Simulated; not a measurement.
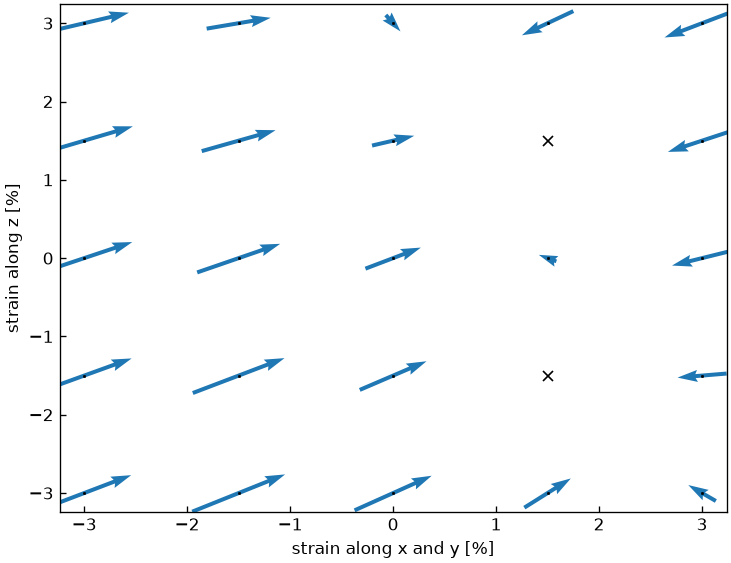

MgSe (F-43m, No. 216; 2 atoms in the cell). The cell is strained homogeneously, by one strain along x and y and another along z, with fractional coordinates fixed (x, y and z along the cube axes). First axis: strain along x and y. Second axis: strain along z. Grid: 5 × 5 points. At 2 points there is no value. Points are written as (first, second). The reference cell is the one listed in the database, not relaxed at this level. The calculation used DFT PBE, scalar-relativistic, plane waves, PAW. Settings: cutoff 420 eV, k-mesh 8×8×8, gaussian smearing 0.05 eV, no spin polarisation.

The picture shows crosses at grid points without a value, dots at the grid points, arrows along the force (downhill), their lengths compressed.

Question: The arrows alone are given. Where is the energy lowest?

Answer: The arrows converge at about (1.0 %, 1.0 %) (read from the interpolated surface).

The energy map of the same scan:

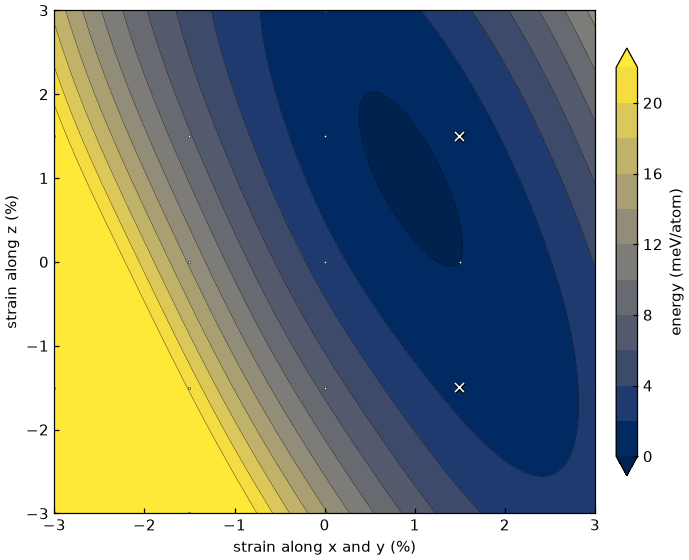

Energies are in meV/atom, from the lowest grid point; between grid points the surface is interpolated.
